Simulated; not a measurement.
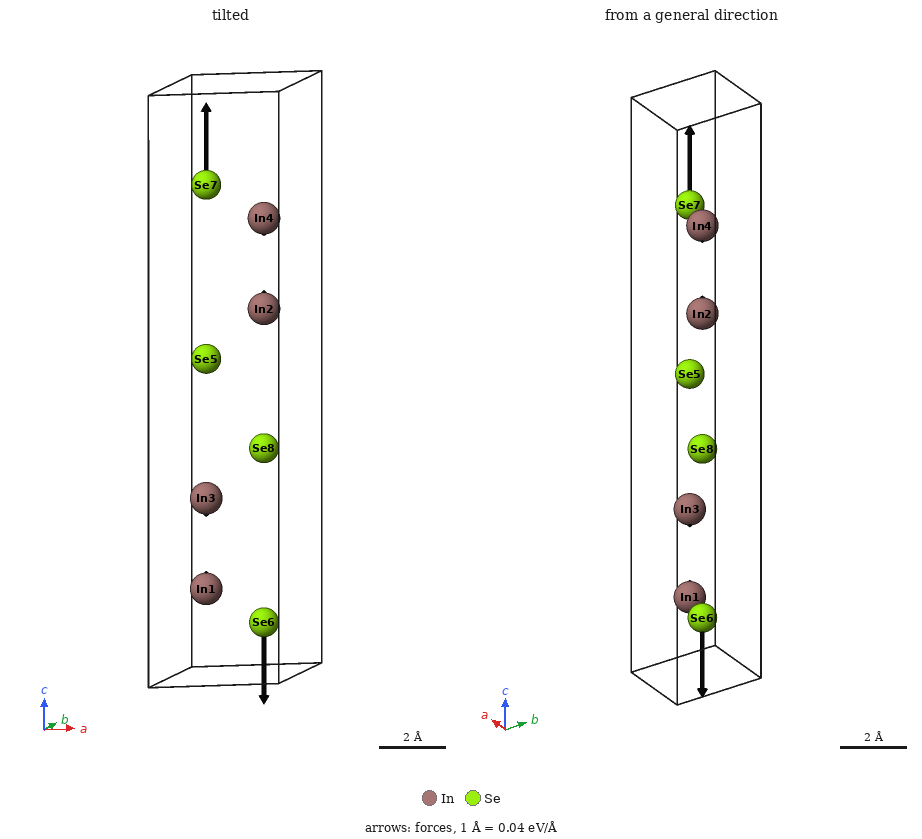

This spheres-only model is shown slightly off an axis and from a general direction. Atoms at the boundary of the simulation cell (the box) are drawn once for each face, edge or corner they touch. The arrows are the computed forces on the atoms.

System: InSe. Method used: unnamed code, DFT PBE+D3(BJ), scalar-relativistic, plane waves, PAW. It ran with a kinetic-energy cutoff of 420 eV, Brillouin-zone sampling on a 9×9×2 mesh, Gaussian smearing of 0.03 eV, no spin polarisation.

Q: Could this be the end point of a relaxation?

A: No. The atoms still feel forces of up to about 0.085 eV/Å, above a usual threshold of 0.01 to 0.03 eV/Å.

Q: Where is the maximum force, and how large is it?

A: Se6 and Se7, about 0.085 eV/Å.

It goes back to a structure as deposited in the Crystallography Open Database. The crystal was then opened or pressed together across a cut. An electronic-structure calculation with the program was run on it.

Run time: a run of the PBE+D3(BJ) single point behind this (8 atoms in its input) took 16 s on 2 threads of Arm Neoverse V1, with a peak memory of 0.71 GiB. The host was shared, so the time is rough. The program was a development build.
